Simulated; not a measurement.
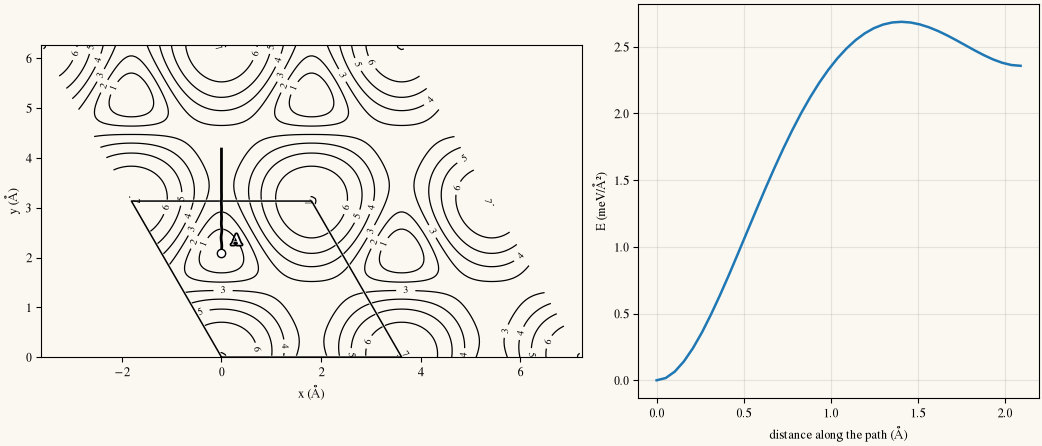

A bilayer of two HfS₂ sheets (1T type) (6 atoms in the cell). The upper layer of a bilayer is slid over the lower one; relaxed at each slide: the heights of all atoms; the origin of the map has S4 above S3. Places are given modulo a cell vector. The map is drawn in real space over the plane of the slide. The grid has 6 × 6 points; 10 points were computed and 26 follow by symmetry. All energies are given in meV/Å² relative to the lowest grid point. These are results of DFT PBE+D3(BJ), scalar-relativistic, plane waves, PAW, not measurements. Settings: cutoff 420 eV, k-mesh 9×9×1, gaussian smearing 0.05 eV, no spin polarisation.

Drawn: contour lines labelled in meV/Å² (none above 7), a line along the lowest path, the outline of one cell of the 2 × 2 shown, the energy along the path at the right, the start A. Between grid points the surface is interpolated.

> Describe the path and its barrier.

The easiest path leads from the well at (2/6, 4/6) of the cell vectors to the well at (4/6, 2/6) of the cell vectors, about 2.4 meV/Å² higher. Its highest point lies about 2.7 meV/Å² above the bottom of the first well on the interpolated surface, at about (0.56, 0.11) of the cell vectors. Seen from the upper well the barrier is about 0.33 meV/Å². This is the barrier on the constrained surface; relaxing the other coordinates would change it.

PAW datasets: the set soft_1.

Cost: a run of the calculation behind this (6 atoms in its input) took 28 min on one thread of Arm Neoverse V1. Command: `dft run input.yaml --threads 1 --pin off --max-ram 3072MiB --backend cpu --events-out ev --progress --plain --runs-dir out`. The host was shared with other jobs. The program was a development build.
